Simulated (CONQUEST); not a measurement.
**A series of single points on CuI**

System: CuI (8 atoms in the cell).
Method: Kohn-Sham DFT of a periodic cell, PBEsol, PseudoDojo NC PBEsol, no spin polarisation (CONQUEST 1.3).

The 7 runs differ only in the geometry, by an even scaling of the cell at fixed fractional positions. The structure derives from an entry of the Crystallography Open Database.

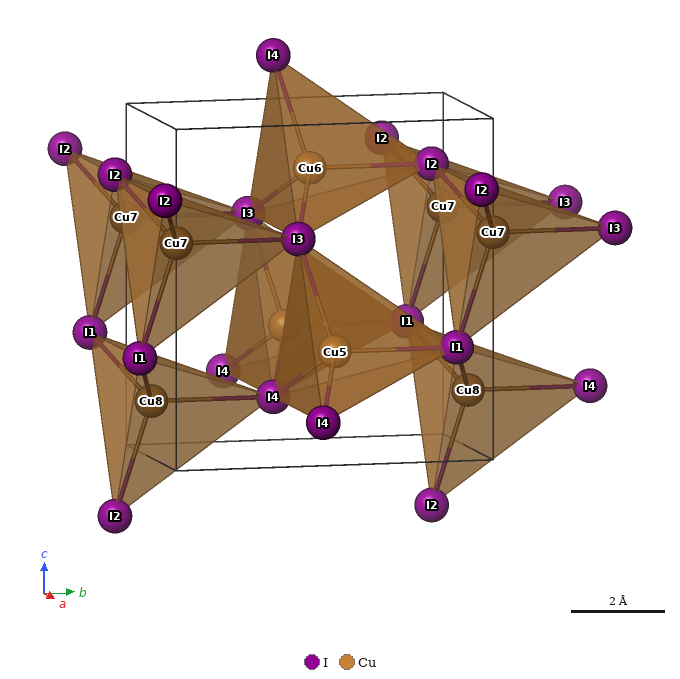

Figure 1. The structure of run 4 (polyhedral view of the cell of the calculation, seen slightly off an axis; polyhedra are completed across the faces of the cell; atoms are numbered from 1 in the order of the input). An atom can appear more than once, as a periodic image.

### Input of run 4
```
IO.Title CuI
IO.Coordinates coords.dat
IO.FractionalAtomicCoords T
IO.Iprint 2
IO.Iprint_init 1
General.NumberOfSpecies 2
General.PseudopotentialType hamann
AtomMove.TypeOfRun static
AtomMove.FullStress T
Grid.PointsAlongX 48
Grid.PointsAlongY 80
Grid.PointsAlongZ 80
DM.SolutionMethod diagon
Diag.MPMesh T
Diag.GammaCentred T
Diag.MPMeshX 6
Diag.MPMeshY 4
Diag.MPMeshZ 4
Diag.kT 0.00183747
minE.SCTolerance 1e-6
SC.MaxIters 100
IO.AtomChargeOutput T
%block ChemicalSpeciesLabel
1 126.900 I
2 63.550 Cu
%endblock
```

Command:
```bash
OMP_NUM_THREADS=1 Conquest
```

Lattice vectors (Å) and fractional positions of run 4:
```
   4.310000    0.000000    0.000000
   0.000000    7.090000    0.000000
   0.000000    0.000000    7.465139
I   0.000000  0.885000  0.333333
I   0.500000  0.885000  0.833333
I   0.000000  0.385000  0.666667
I   0.500000  0.385000  0.166667
Cu  0.000000  0.500000  0.333333
Cu  0.500000  0.500000  0.833333
Cu  0.000000  0.000000  0.666667
Cu  0.500000  0.000000  0.166667
```

Run 3 has the same physical settings and fractional positions; its lattice vectors (Å) are:
```
   4.281073    0.000000    0.000000
   0.000000    7.042415    0.000000
   0.000000    0.000000    7.415036
```

### Results, with one run withheld

| run | volume per atom (Å³) | free energy per atom, from the lowest run given (meV) | pressure (GPa) | gap on the mesh (eV) |
| --- | --- | --- | --- | --- |
| 1 | 26.804 | 0.00 | 0.42 | 1.52 |
| 2 | 27.374 | 0.26 | −0.56 | 1.45 |
| 3 | 27.945 | ? | ? | ? |
| 4 | 28.515 | 9.73 | −2.07 | 1.32 |
| 5 | 29.085 | 18.14 | −2.66 | 1.27 |
| 6 | 29.655 | 28.60 | −3.21 | 1.21 |
| 7 | 30.226 | 40.87 | −3.67 | 1.16 |

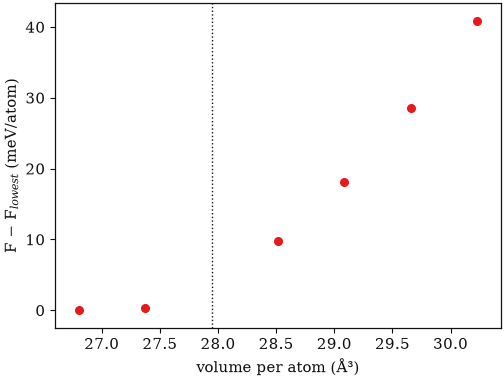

Figure 2. Free energy per atom of the runs given; the dotted line marks run 3.

Fit the runs given and predict run 3.

A cubic polynomial in V^(−2/3) (the Birch–Murnaghan form), fitted to the 6 runs given, misses them by at most 0.01 meV per atom. With x = V^(−2/3) − 0.10701 Å⁻², it reads F = 10.394 − 5279.6 x + 6.3319e+05 x² + 4.6611e+06 x³ (meV per atom). At run 3 it gives 3.65 meV per atom, and the run itself gives 3.66. The slope of the fit gives a pressure −dF/dV of −1.35 GPa there, and the run prints −1.36 GPa. The fit has its minimum at 27.039 Å³ per atom, where V d²F/dV² gives 44.7 GPa. Cell shape and fractional positions are held, so this is the stiffness under even scaling; the relaxed bulk modulus wasn't computed. The gap on the mesh goes, without turning, from 1.52 eV in run 1 to 1.16 eV in run 7; run 3 has 1.38 eV. These are gaps of this functional on this mesh, which can miss the band edges; they aren't the measured gap.

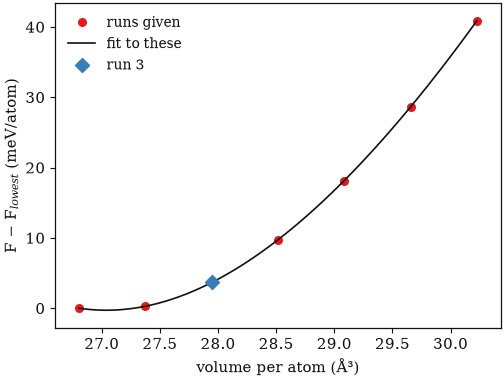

Figure 3. The fit and the withheld run.

### Some lines of the output (run 3)
```
[...]
      Using Fermi-Dirac smearing
          Free Energy (E-TS)               :      -809.635490923548559 Ha
          DFT Total Energy                 :      -809.445575681572564 Ha
          DFT Total Energy                 :      -809.527543155057742 Ha
          DFT Total Energy                 :      -809.582391816043128 Ha
          Free Energy (E-TS)               :      -809.582770996725571 Ha
          DFT Total Energy                 :      -809.582690085596823 Ha
          DFT Total Energy                 :      -809.582738715473056 Ha
          DFT Total Energy                 :      -809.582743737022042 Ha
          DFT Total Energy                 :      -809.582743933716529 Ha
      |* DFT total energy        =      -809.582743933716529 Ha
    force: Average pressure:     -1.35619058 GPa
```

Notes: With a small basis of atomic orbitals these values can differ much from converged plane-wave results.

Run times: 7 timed runs behind this (PBEsol equation of state) needed 3 to 3.4 min of wall time each (median 3.1 min), on one thread of Intel Xeon at 2.5 GHz (Skylake/Cascade Lake). The hosts were shared with other jobs.
